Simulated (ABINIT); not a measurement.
## Electronic-structure run of C (part 2 of 4)

C (4 atoms in the cell); Kohn-Sham DFT of a periodic cell, AM05, JTH PAW PBE v2.0, no spin polarisation (ABINIT 10.8.3); cutoff 544.23 eV, 12×12×7 k-mesh, fermi-dirac of 0.05 eV. The structure derives from an entry of the Crystallography Open Database.

Geometry of the input (Å; fractional positions):
```
2.5221  0.0000  0.0000
-1.2611  2.1842  0.0000
0.0000  0.0000  4.1186
C  0.6667  0.3333  0.9375
C  0.3333  0.6667  0.4375
C  0.6667  0.3333  0.5625
C  0.3333  0.6667  0.0625
```

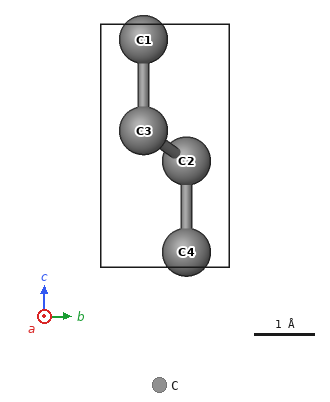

Fig. 1: The structure as given in the input (ball-and-stick view of the cell of the calculation, along the a axis; atoms are numbered from 1 in the order of the input).

### What the program printed, continued
```
--- !EnergyTermsDC
iteration_state     : {dtset: 1, }
comment             : '"Double-counting" decomposition of free energy'
band_energy         :  7.34148414474421E-01
Ewald energy        : -2.55367483014385E+01
psp_core            :  1.82845483873698E+00
xc_dc               : -1.47599108219701E+00
PAW spherical_terms :  1.61181158347967E+00
internal            : -2.28383245469444E+01
'-kT*entropy'       :  1.25327081198538E-15
total_energy_dc     : -2.28383245469444E+01
total_energy_dc_eV  : -6.21462470457973E+02
...

--- !EnergyTermsWithPAWCore
iteration_state     : {dtset: 1, }
comment             : 'Components of total free energy, including PAW core contributions'
Total energy        : -1.51406527776222E+02
Total energy DC     : -1.51406514937557E+02
Total energy (eV)   : -4.11998150748164E+03
Total energy DC (eV): -4.11998115812377E+03
...

 Cartesian components of stress tensor (hartree/bohr^3)
  sigma(1 1)=  4.54820925E-04  sigma(3 2)=  0.00000000E+00
  sigma(2 2)=  4.54820925E-04  sigma(3 1)=  0.00000000E+00
  sigma(3 3)= -3.91445386E-04  sigma(2 1)=  0.00000000E+00

-Cartesian components of stress tensor (GPa)         [Pressure= -5.0820E+00 GPa]
- sigma(1 1)=  1.33812936E+01  sigma(3 2)=  0.00000000E+00
- sigma(2 2)=  1.33812936E+01  sigma(3 1)=  0.00000000E+00
- sigma(3 3)= -1.15167209E+01  sigma(2 1)=  0.00000000E+00

================================================================================
== DATASET  2 ==================================================================

--- !DatasetInfo
iteration_state: {dtset: 2, }
dimensions: {natom: 4, nkpt: 56, mband: 16, nsppol: 1, nspinor: 1, nspden: 1, mpw: 671, }
cutoff_energies: {ecut:  20.0, pawecutdg:  40.0, }
electrons: {nelect:   1.60000000E+01, charge:   0.00000000E+00, occopt:   3.00000000E+00, tsmear:   1.83746611E-03, }
meta: {optdriver: 0, ionmov: 0, optcell: 0, iscf: -2, paral_kgb: 0, }
...

 mkfilename : getden/=0, take file _DEN from output of DATASET   1.

 Real(R)+Recip(G) space primitive vectors, cartesian coordinates (Bohr,Bohr^-1):
 R(1)=  4.7660783  0.0000000  0.0000000  G(1)=  0.2098161  0.1211374  0.0000000
 R(2)= -2.3830391  4.1275449  0.0000000  G(2)=  0.0000000  0.2422748  0.0000000
 R(3)=  0.0000000  0.0000000  7.7830260  G(3)=  0.0000000  0.0000000  0.1284847
 Unit cell volume ucvol=  1.5310926E+02 bohr^3
 Angles (23,13,12)=  9.00000000E+01  9.00000000E+01  1.20000000E+02 degrees

 Coarse grid specifications (used for wave-functions):

 getcut: wavevector=  0.0000  0.0000  0.0000  ngfft=  20  20  32
         ecut(hartree)=     20.000   => boxcut(ratio)=   2.04231

 Fine grid specifications (used for densities):

 getcut: wavevector=  0.0000  0.0000  0.0000  ngfft=  30  30  48
         ecut(hartree)=     40.000   => boxcut(ratio)=   2.16620
--------------------------------------------------------------------------------

================================================================================
 Non-SCF case, kpt    1 (  0.00000  0.00000  0.00000), residuals and eigenvalues=
  2.45E-13  1.15E-13  9.36E-13  3.40E-13  9.69E-13  9.99E-14  8.60E-14  7.31E-13
  5.15E-13  2.26E-13  6.96E-13  1.74E-13  3.64E-13  6.62E-13  5.07E-09  5.56E-05
 -4.1460E-01 -1.9780E-01 -1.1947E-01  2.6605E-01  2.6605E-01  3.7050E-01
  3.8753E-01  3.8753E-01  5.5897E-01  5.5897E-01  5.9905E-01  6.6829E-01
  7.3528E-01  7.3528E-01  9.0779E-01  1.0205E+00
 Non-SCF case, kpt    2 (  0.05556  0.00000  0.00000), residuals and eigenvalues=
  3.87E-13  3.30E-14  1.74E-13  5.50E-13  2.31E-13  6.93E-13  7.43E-14  1.34E-13
  7.31E-13  4.09E-13  2.23E-13  1.90E-13  9.41E-13  2.40E-13  3.45E-09  1.86E-05
 -4.1182E-01 -1.9530E-01 -1.1688E-01  2.5146E-01  2.6003E-01  3.6576E-01
  3.7535E-01  3.8225E-01  5.6146E-01  5.6686E-01  6.0443E-01  6.7743E-01
  7.3785E-01  7.4444E-01  9.1079E-01  1.0163E+00
 Non-SCF case, kpt    3 (  0.11111  0.00000  0.00000), residuals and eigenvalues=
  9.08E-13  6.98E-14  3.39E-13  6.98E-13  2.56E-13  9.99E-13  7.52E-14  7.51E-14
  2.80E-13  5.67E-13  2.32E-13  8.33E-13  4.80E-13  4.07E-13  9.78E-09  5.46E-06
 -4.0346E-01 -1.8780E-01 -1.0917E-01  2.1316E-01  2.4431E-01  3.4334E-01
  3.5246E-01  3.6822E-01  5.6453E-01  5.8747E-01  6.1724E-01  7.0278E-01
  7.4451E-01  7.6980E-01  9.2013E-01  9.8222E-01
 Non-SCF case, kpt    4 (  0.16667  0.00000  0.00000), residuals and eigenvalues=
  2.21E-13  1.06E-13  1.68E-13  4.18E-13  6.16E-14  7.05E-14  6.33E-13  2.79E-13
  6.47E-14  4.73E-13  1.09E-13  9.24E-13  8.62E-13  5.89E-13  4.49E-09  8.58E-09
 -3.8959E-01 -1.7535E-01 -9.6638E-02  1.6132E-01  2.2360E-01  2.9953E-01
  3.3195E-01  3.4938E-01  5.6396E-01  6.1408E-01  6.3251E-01  7.3476E-01
  7.5290E-01  8.0654E-01  9.3344E-01  9.3605E-01
 Non-SCF case, kpt    5 (  0.22222  0.00000  0.00000), residuals and eigenvalues=
  3.25E-13  2.28E-13  8.78E-13  3.16E-13  6.36E-14  5.63E-14  3.03E-13  1.54E-13
  4.55E-13  2.70E-13  4.58E-13  7.13E-13  5.32E-13  4.65E-13  8.24E-11  2.13E-07
 -3.7029E-01 -1.5801E-01 -7.9937E-02  1.0394E-01  2.0197E-01  2.4988E-01
  3.0537E-01  3.2937E-01  5.6017E-01  6.3985E-01  6.4792E-01  7.5327E-01
  7.6115E-01  8.4944E-01  9.0957E-01  9.5595E-01
 Non-SCF case, kpt    6 (  0.27778  0.00000  0.00000), residuals and eigenvalues=
  5.51E-14  5.58E-13  3.34E-13  8.75E-14  1.02E-13  1.57E-13  2.43E-14  2.62E-13
  4.14E-13  3.79E-13  6.94E-13  6.44E-13  5.23E-13  4.14E-13  1.12E-11  4.09E-08
 -3.4571E-01 -1.3588E-01 -6.1180E-02  4.7221E-02  1.8207E-01  1.9813E-01
  2.7405E-01  3.1073E-01  5.5460E-01  6.6002E-01  6.6269E-01  7.4254E-01
  7.6909E-01  8.9365E-01  9.2832E-01  9.5902E-01
 Non-SCF case, kpt    7 (  0.33333  0.00000  0.00000), residuals and eigenvalues=
  1.23E-13  6.06E-14  4.95E-13  6.78E-14  1.02E-13  1.40E-13  9.01E-13  3.63E-14
  8.47E-13  6.96E-13  7.20E-13  6.50E-13  4.81E-13  4.04E-13  9.57E-13  4.01E-11
 -3.1614E-01 -1.0917E-01 -5.2829E-02  5.5087E-03  1.4667E-01  1.6548E-01
  2.3976E-01  2.9507E-01  5.4848E-01  6.7300E-01  6.7602E-01  7.1908E-01
  7.7780E-01  9.3448E-01  9.3595E-01  9.7165E-01
 Non-SCF case, kpt    8 (  0.38889  0.00000  0.00000), residuals and eigenvalues=
  2.14E-13  2.73E-13  3.28E-13  1.19E-13  9.05E-13  9.76E-13  6.58E-13  5.84E-13
  6.87E-13  1.85E-13  3.25E-13  4.20E-13  8.65E-13  4.72E-13  4.10E-09  3.44E-06
 -2.8226E-01 -8.6221E-02 -7.8322E-02  1.0411E-02  9.7335E-02  1.5312E-01
  2.0536E-01  2.8334E-01  5.4295E-01  6.7992E-01  6.8670E-01  6.9861E-01
  7.8842E-01  9.0952E-01  9.6754E-01  1.0201E+00
 Non-SCF case, kpt    9 (  0.44444  0.00000  0.00000), residuals and eigenvalues=
  1.09E-13  9.48E-14  1.29E-13  1.22E-13  2.78E-13  8.18E-13  8.16E-13  2.37E-13
  2.52E-13  3.82E-13  3.54E-13  5.90E-13  5.53E-13  7.37E-13  5.83E-08  3.74E-05
 -2.4641E-01 -1.3151E-01 -4.4857E-02  3.0812E-02  5.2475E-02  1.4552E-01
  1.7625E-01  2.7612E-01  5.3909E-01  6.8296E-01  6.8578E-01  6.9352E-01
  8.0000E-01  8.8696E-01  9.8905E-01  1.0603E+00
 Non-SCF case, kpt   10 (  0.50000  0.00000  0.00000), residuals and eigenvalues=
  4.76E-13  1.82E-13  3.31E-13  3.40E-13  1.95E-13  1.23E-13  3.86E-13  5.87E-13
  1.49E-13  4.40E-13  3.74E-13  1.60E-13  8.70E-13  6.83E-13  1.32E-08  4.55E-06
 -2.2387E-01 -1.5778E-01 -2.1819E-02  2.5589E-02  4.1103E-02  1.4296E-01
  1.6350E-01  2.7368E-01  5.3770E-01  6.8148E-01  6.8377E-01  6.9584E-01
  8.0612E-01  8.7698E-01  9.9651E-01  1.0749E+00
 Non-SCF case, kpt   11 (  0.46667  0.06667  0.00000), residuals and eigenvalues=
  1.64E-13  1.39E-13  1.88E-13  9.42E-14  6.06E-14  1.09E-13  9.19E-14  1.12E-13
  6.83E-13  3.51E-13  5.44E-13  6.98E-13  8.36E-13  8.77E-13  5.36E-07  1.27E-04
 -2.2109E-01 -1.5569E-01 -1.9443E-02  2.7747E-02  4.2932E-02  1.2742E-01
  1.6269E-01  2.6083E-01  5.5967E-01  6.2728E-01  7.1102E-01  7.3809E-01
  8.1036E-01  8.7616E-01  9.9554E-01  1.0738E+00
 Non-SCF case, kpt   12 (  0.43333  0.13333  0.00000), residuals and eigenvalues=
  3.82E-14  6.75E-13  1.34E-13  4.17E-13  8.44E-14  1.77E-13  2.12E-13  3.20E-13
  6.01E-13  7.47E-13  8.50E-13  4.97E-13  6.89E-13  9.11E-13  3.41E-08  1.43E-05
 -2.1275E-01 -1.4990E-01 -1.2315E-02  3.3886E-02  4.5098E-02  9.3296E-02
  1.5954E-01  2.2804E-01  5.7717E-01  6.1640E-01  7.4783E-01  7.8803E-01
  8.2572E-01  8.7314E-01  9.9256E-01  1.0590E+00
 Non-SCF case, kpt   13 (  0.40000  0.20000  0.00000), residuals and eigenvalues=
  2.77E-13  3.96E-13  4.08E-13  5.71E-13  3.70E-14  4.89E-13  4.25E-14  8.75E-13
  2.52E-13  2.24E-13  2.27E-13  5.85E-13  4.33E-13  6.34E-13  1.85E-06  9.45E-06
 -1.9892E-01 -1.4249E-01 -4.4443E-04  2.4216E-02  4.2531E-02  7.9885E-02
  1.5211E-01  1.8663E-01  5.3724E-01  6.9213E-01  7.8510E-01  8.2509E-01
  8.6100E-01  8.6641E-01  9.8645E-01  1.0112E+00
 Non-SCF case, kpt   14 (  0.36667  0.26667  0.00000), residuals and eigenvalues=
  1.32E-13  1.42E-13  9.88E-14  9.95E-13  1.71E-13  4.24E-14  8.45E-14  6.02E-13
  7.75E-13  1.85E-13  6.79E-13  4.06E-13  6.33E-13  8.69E-13  3.75E-11  1.74E-08
 -1.7967E-01 -1.3989E-01 -1.1656E-02  1.6156E-02  4.8460E-02  9.3898E-02
  1.3806E-01  1.4897E-01  5.1189E-01  7.7325E-01  8.1167E-01  8.4015E-01
  8.5403E-01  9.1340E-01  9.5365E-01  9.7366E-01
 Non-SCF case, kpt   15 (  0.33333  0.33333  0.00000), residuals and eigenvalues=
  1.57E-13  1.07E-13  5.19E-13  1.83E-13  2.15E-13  9.75E-13  4.01E-13  7.23E-13
  2.00E-13  7.89E-13  2.74E-13  3.68E-13  1.46E-13  8.75E-13  1.73E-12  3.65E-11
 -1.5521E-01 -1.5521E-01 -2.6748E-02  3.7453E-02  3.7453E-02  1.1636E-01
  1.1636E-01  1.3316E-01  5.0345E-01  8.3096E-01  8.3096E-01  8.3463E-01
  8.3463E-01  9.1845E-01  9.5374E-01  9.5374E-01
 Non-SCF case, kpt   16 (  0.30303  0.30303  0.00000), residuals and eigenvalues=
  1.22E-13  3.40E-13  4.31E-14  9.33E-13  6.53E-13  8.31E-13  6.55E-14  8.23E-14
  1.82E-13  3.96E-13  8.75E-13  7.26E-13  6.81E-13  7.04E-13  8.01E-13  5.28E-12
 -1.8637E-01 -1.2876E-01 -1.6731E-02  8.9759E-03  6.0838E-02  9.1243E-02
  1.4115E-01  1.4310E-01  5.0982E-01  8.1010E-01  8.1112E-01  8.1138E-01
  8.5605E-01  9.3396E-01  9.4326E-01  9.5392E-01
 Non-SCF case, kpt   17 (  0.27273  0.27273  0.00000), residuals and eigenvalues=
  6.60E-13  5.04E-14  7.78E-14  3.37E-13  1.23E-13  4.94E-14  1.73E-13  1.05E-13
  9.25E-13  3.17E-13  4.89E-13  1.87E-13  6.54E-13  9.42E-13  3.33E-12  5.19E-11
 -2.2370E-01 -9.9003E-02 -2.5376E-02  6.6500E-03  6.3795E-02  8.7975E-02
  1.6505E-01  1.6903E-01  5.2704E-01  7.6845E-01  7.8371E-01  7.8577E-01
  8.7839E-01  9.1520E-01  9.2801E-01  9.5173E-01
 Non-SCF case, kpt   18 (  0.24242  0.24242  0.00000), residuals and eigenvalues=
  3.61E-13  2.36E-14  3.30E-13  5.47E-14  3.00E-13  7.34E-13  1.20E-13  6.09E-13
  2.85E-13  7.00E-13  9.29E-13  4.34E-13  7.97E-13  7.30E-13  4.80E-12  3.43E-11
 -2.6094E-01 -6.8109E-02 -5.9318E-02  3.7279E-02  3.8337E-02  1.1873E-01
  1.9277E-01  1.9900E-01  5.5146E-01  7.2594E-01  7.5454E-01  7.6313E-01
  8.8736E-01  8.9766E-01  9.0878E-01  9.3997E-01
 Non-SCF case, kpt   19 (  0.21212  0.21212  0.00000), residuals and eigenvalues=
  7.63E-14  7.65E-14  5.70E-13  1.37E-13  9.46E-14  7.60E-14  1.47E-13  1.94E-13
  3.23E-13  1.97E-13  2.11E-13  6.51E-13  5.43E-13  7.34E-13  4.30E-11  9.60E-10
 -2.9554E-01 -9.0664E-02 -4.5293E-02  2.5729E-02  7.2308E-02  1.5288E-01
  2.2369E-01  2.2995E-01  5.7792E-01  6.8730E-01  7.2556E-01  7.4639E-01
  8.5591E-01  8.8068E-01  9.2780E-01  9.3091E-01
 Non-SCF case, kpt   20 (  0.18182  0.18182  0.00000), residuals and eigenvalues=
  8.52E-13  8.60E-14  9.06E-14  7.29E-14  3.39E-13  2.42E-13  1.03E-13  1.06E-13
  1.64E-13  4.61E-13  2.49E-13  3.58E-13  5.96E-13  4.19E-13  1.57E-10  6.83E-07
 -3.2641E-01 -1.1852E-01 -4.8532E-02  4.4923E-02  1.0990E-01  1.9007E-01
  2.5621E-01  2.6053E-01  5.9883E-01  6.5346E-01  6.9814E-01  7.4014E-01
  8.2458E-01  8.6317E-01  9.2181E-01  9.5605E-01
 Non-SCF case, kpt   21 (  0.15152  0.15152  0.00000), residuals and eigenvalues=
  7.11E-14  1.03E-13  3.04E-13  2.42E-13  1.58E-13  3.18E-13  7.65E-13  9.25E-13
  2.06E-13  2.46E-13  7.05E-13  7.83E-13  4.17E-13  4.55E-13  5.68E-09  3.25E-05
 -3.5300E-01 -1.4247E-01 -6.5887E-02  8.4270E-02  1.4827E-01  2.2971E-01
  2.8879E-01  2.8935E-01  6.0704E-01  6.2475E-01  6.7317E-01  7.4456E-01
  7.9725E-01  8.4360E-01  9.2512E-01  9.7963E-01
 Non-SCF case, kpt   22 (  0.12121  0.12121  0.00000), residuals and eigenvalues=
  2.93E-13  1.09E-13  3.42E-13  2.82E-13  5.77E-13  4.42E-13  3.53E-13  2.24E-13
  2.93E-13  1.31E-13  3.23E-13  5.09E-13  3.04E-13  9.61E-13  1.24E-08  8.82E-06
 -3.7502E-01 -1.6226E-01 -8.3869E-02  1.2982E-01  1.8526E-01  2.7079E-01
  3.1516E-01  3.1974E-01  6.0128E-01  6.0340E-01  6.5109E-01  7.4551E-01
  7.7469E-01  8.2024E-01  9.3941E-01  9.5480E-01
 Non-SCF case, kpt   23 (  0.09091  0.09091  0.00000), residuals and eigenvalues=
  4.48E-13  6.49E-14  4.21E-13  3.74E-13  9.99E-13  7.82E-13  4.68E-13  4.76E-13
  5.60E-13  4.47E-13  3.70E-13  7.46E-13  9.49E-13  3.93E-13  2.55E-07  1.26E-06
 -3.9227E-01 -1.7776E-01 -9.9023E-02  1.7657E-01  2.1820E-01  3.1154E-01
  3.3712E-01  3.4709E-01  5.8298E-01  5.9320E-01  6.3201E-01  7.2783E-01
  7.5723E-01  7.9283E-01  9.3365E-01  9.6456E-01
 Non-SCF case, kpt   24 (  0.06061  0.06061  0.00000), residuals and eigenvalues=
  5.19E-13  1.49E-13  6.74E-14  1.64E-13  4.85E-14  6.21E-14  1.80E-13  1.59E-13
  4.60E-13  1.85E-13  1.96E-13  3.41E-13  8.62E-13  3.61E-13  1.11E-08  1.78E-05
 -4.0466E-01 -1.8887E-01 -1.1027E-01  2.2003E-01  2.4411E-01  3.4874E-01
  3.5455E-01  3.6874E-01  5.6978E-01  5.7957E-01  6.1595E-01  6.9927E-01
  7.4493E-01  7.6488E-01  9.1884E-01  9.9601E-01
 Non-SCF case, kpt   25 (  0.03030  0.03030  0.00000), residuals and eigenvalues=
  4.19E-13  7.66E-13  9.97E-13  8.70E-14  9.21E-13  8.43E-13  4.81E-14  1.78E-13
  1.56E-13  4.53E-13  3.08E-13  1.59E-13  2.85E-13  6.10E-13  2.67E-09  8.53E-05
 -4.1212E-01 -1.9556E-01 -1.1715E-01  2.5314E-01  2.6049E-01  3.6627E-01
  3.7671E-01  3.8270E-01  5.6171E-01  5.6558E-01  6.0390E-01  6.7646E-01
  7.3767E-01  7.4338E-01  9.1047E-01  1.0174E+00
 Non-SCF case, kpt   26 (  0.00000  0.00000  0.00000), residuals and eigenvalues=
  2.45E-13  1.15E-13  9.36E-13  3.40E-13  9.69E-13  9.99E-14  8.60E-14  7.31E-13
  5.15E-13  2.26E-13  6.96E-13  1.74E-13  3.64E-13  6.62E-13  5.07E-09  5.56E-05
```

Time and hardware: the AM05 band structure behind this (4 atoms in its input) took 21 s on one thread of Arm Neoverse V2. Command: `abinit run.abi > log 2>&1`. The host was shared with other jobs.
